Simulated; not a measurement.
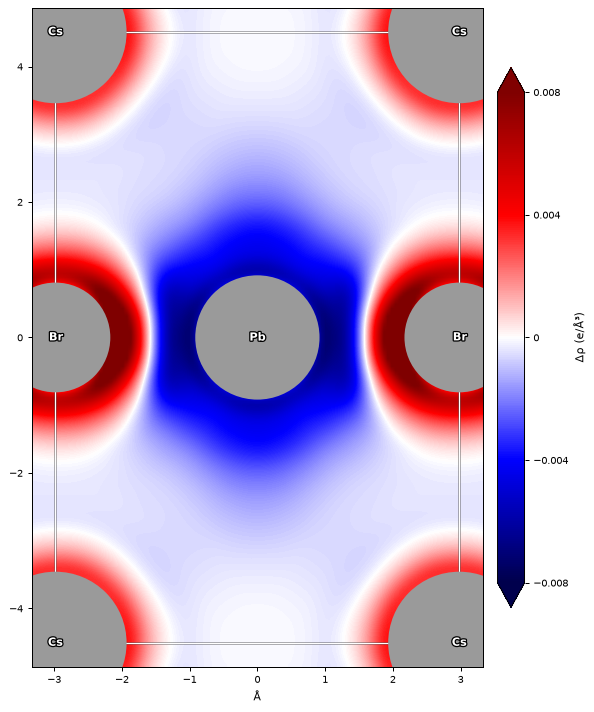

CsPbI₂Br: difference of two self-consistent densities at the same geometry, ρ(r2SCAN) − ρ(PBEsol), on the (11̄0) plane of the conventional cell. Grey discs cover the cores, where the PAW densities can't be compared. Cores are masked to 1.0 Å (Cs), 0.9 Å (Pb), 0.9 Å (I) and 0.8 Å (Br).

Space group P4/mmm. Spin-orbit coupling, left out here, splits and shifts the levels of such heavy elements, by tenths of an eV up to several eV. The cell comes from a database of computed structures, not from a measurement.

Both runs: unnamed code, scalar-relativistic, plane waves and PAW, same cutoff, k-points and PAW files (made with PBE).

Question: How does the change of level move the electrons?

Answer: Against PBEsol, and outside the masked cores, the largest gain, 0.012 e/Å³, lies 0.9 Å from a bromine nucleus, and the largest loss, 0.007 e/Å³, lies 1.1 Å from a lead nucleus. Bader charges are Cs +0.88, Pb +0.99, I −0.60 and Br −0.66 e with PBEsol and Cs +0.89, Pb +1.10, I −0.64 and Br −0.70 e with r2SCAN. At this volume the pressure is −1 GPa with PBEsol and 0 GPa with r2SCAN. The gap on the mesh is 1.38 eV with PBEsol and 1.79 eV with r2SCAN.

Run times: 45 s (r2SCAN) and 38 s (base cell), on 2 threads of Arm Neoverse N1, on a shared host.
